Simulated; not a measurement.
**InMo3Se3: density, localisation and related maps**

The calculation's input:

```
crystal:
  lattice:
    - [9.7506920102, 0.0, 0.0]
    - [-4.8753460051, 8.4443469853, 0.0]
    - [0.0, 0.0, 4.516059]
  atoms:
    - { symbol: In, position: [0.3333333333, 0.6666666667, 0.25] }
    - { symbol: In, position: [0.6666666667, 0.3333333333, 0.75] }
    - { symbol: Mo, position: [0.16730199, 0.01890499, 0.25] }
    - { symbol: Mo, position: [0.98109501, 0.148397, 0.25] }
    - { symbol: Mo, position: [0.851603, 0.83269801, 0.25] }
    - { symbol: Mo, position: [0.83269801, 0.98109501, 0.75] }
    - { symbol: Mo, position: [0.01890499, 0.851603, 0.75] }
    - { symbol: Mo, position: [0.148397, 0.16730199, 0.75] }
    - { symbol: Se, position: [0.03933299, 0.70819299, 0.25] }
    - { symbol: Se, position: [0.29180701, 0.33114, 0.25] }
    - { symbol: Se, position: [0.66886, 0.96066701, 0.25] }
    - { symbol: Se, position: [0.96066701, 0.29180701, 0.75] }
    - { symbol: Se, position: [0.70819299, 0.66886, 0.75] }
    - { symbol: Se, position: [0.33114, 0.03933299, 0.75] }
kpoints:
  mp_grid: { grid: [4, 4, 7] }
scf:
  occupations: { method: fermi_dirac, width: 0.05 }
hamiltonian:
  xc: pbe
  pseudopotentials: { kind: paw }
output:
  forces: true
  stress: true
  populations: true
  efg:
    quadrupole_moments_barn: { In: 0.772, Mo: -0.022 }
    contact_densities: true
  write_density: true
  write_potential: true
  elf: true
  volumetric_format: npy
```

Run with:

```sh
dft run input.yaml --threads 1 --pin off --max-ram 2560MiB --backend cpu --events-out ev --progress --plain --runs-dir out
```

Below, planes, directions and counts refer to the conventional cell (a = 9.75 Å, b = 9.75 Å, c = 4.52 Å, α = 90.00°, β = 90.00°, γ = 120.00°).

Space group P6₃/m; a structure from a database of computed crystals, not necessarily the ambient phase; computed without spin polarisation.

Method: DFT, PBE, plane-wave PAW, default files, scalar-relativistic.

Core electrons are frozen (PAW), and the valence fields are smoothed inside the atomic spheres.

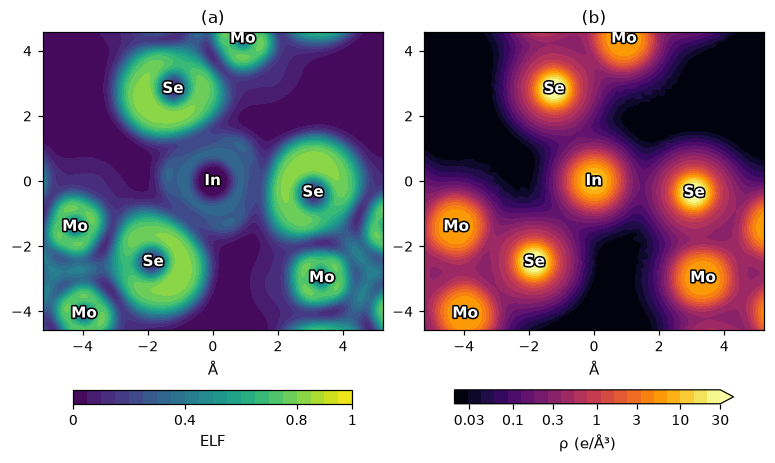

Figure 1. (a) ELF; (b) valence pseudo-density on the (001) plane of the conventional cell.

> Describe what can be read from this map.

- Atoms in the plane: In, Mo and Se.
- Mo–Se (2.64 Å): the density is about 0.4 e/Å³ at the midpoint; the ELF is about 0.35 at the midpoint.
- Mo–Mo (2.68 Å): ρ at the midpoint is about 0.47 e/Å³; the ELF is about 0.45 at the midpoint.
- In–Se (3.09 Å): ρ is about 0.17 e/Å³ halfway; the ELF is about 0.25 at the midpoint.
- Between the atoms the lowest density in this plane is 0.004 e/Å³.
- The features right at Mo lie inside the PAW spheres, where the map follows smoothed inner orbitals and isn't to be read closely.

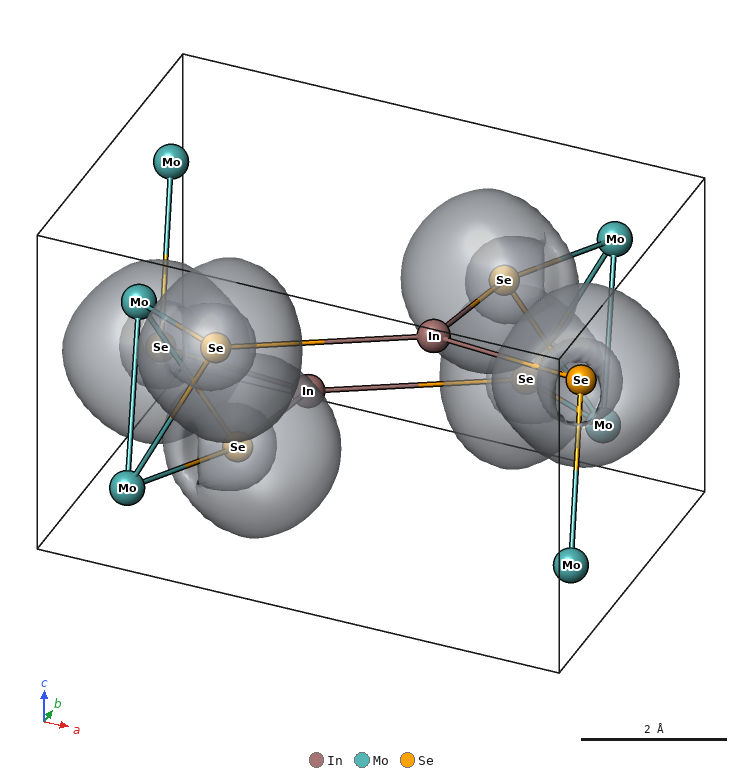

Figure 2. Isosurface of the ELF at 0.7 (grey), seen slightly off an axis. Only the valence region is drawn (cores and ρ < 0.01 e/Å³ removed). Sticks mark near contacts.

> Describe the localisation domains.

The ELF exceeds this value in six regions wrapped around Se (the valence shell of each), counted in one cell of 14 atoms. Regions shared between cells count once.

Cost: the run behind this (14 atoms in its input) needed 1.9 min of wall time on one thread of Arm Neoverse V1. The host was shared, and the program was a development build.
